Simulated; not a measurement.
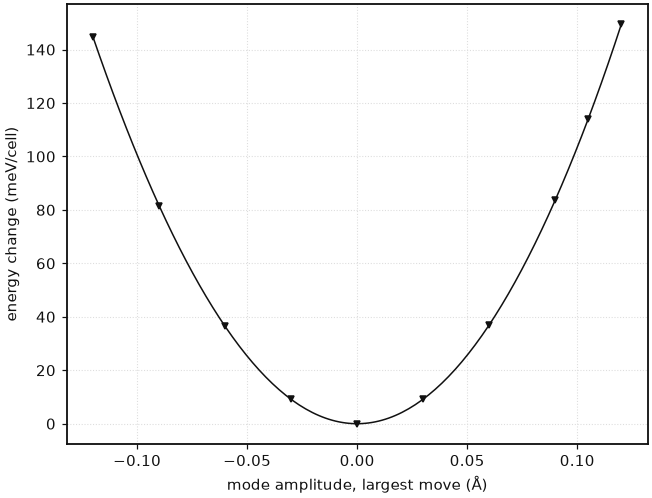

The plot gives the computed energy change against mode amplitude.

Computed with an electronic-structure code: a normal mode of the cell frozen into a crystal at growing amplitude, by plane-wave density functional theory with PAW datasets, free energies less that of the undisturbed cell, pressure positive in compression; scalar-relativistic. Level: r2SCAN, no spin polarisation.

### For which of these solids was it computed?
A. BN, F-43m (No. 216), 5.9 Å³/atom
B. SiC, P6_3mc (No. 186), 10.3 Å³/atom
C. Ge, P6_3/mmc (No. 194), 22.8 Å³/atom
D. HfO₂, Fm-3m (No. 225), 10.8 Å³/atom

B, SiC: energy change from 0.0 meV/cell to 149.4 meV/cell. The others give: BN, energy change from 0.0 meV/cell to 1335.7 meV/cell; HfO₂, energy change from 0.0 meV/cell to 241.8 meV/cell; Ge, energy change from 0.0 meV/cell to 39.6 meV/cell.

Time and hardware: 33 of the runs behind this (r2SCAN single point; inputs of 2 to 8 atoms) took 0.91 s to 2.8 min of wall time each (median 13 s), on 1 to 2 threads of various AMD EPYC, Arm Neoverse and Intel Xeon processors. The hosts were shared, and the program was a development build.
